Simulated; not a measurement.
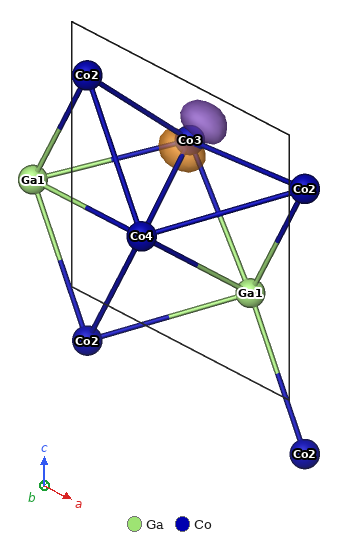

GaCo3: one atom of the 4-atom cell (and its periodic copies) was moved a little. Density after less density before, orange at +5 and purple at −5 e/Å³, seen along the b axis; cell a = 3.60 Å, b = 3.60 Å, c = 4.29 Å, α = 114.83°, β = 114.83°, γ = 90.00°. The lobes lie largely inside the PAW sphere, where the density is a smoothed one.

Space group I4/mmm; the calculation finds a residual pressure of about 8 GPa at this fixed cell; spin-polarised. Net moment 4.8 μB in the 4-atom cell of the calculation; not all magnetic orders were tried. r2SCAN tends to overestimate the moments of metals. The cell comes from a database of computed structures, not from a measurement.

Level of theory: DFT r2SCAN, scalar-relativistic, plane waves, PAW.

> Find the displaced atom and its direction.

Co3 moved towards the orange lobe, down and to the left in the picture. In the run the shift was 0.15 Å roughly along [−1 −1 −2] in the axes of the cell drawn.

> What restoring force does the calculation give for this move?

The force on it changes by 1.56 eV/Å along the move, against it: a stiffness of about 10 eV/Å² for this sublattice shift.

Run times: 9.9 min (moved atom) and 110 s (base cell), on 2 threads of Arm Neoverse V1, with other jobs on the host.
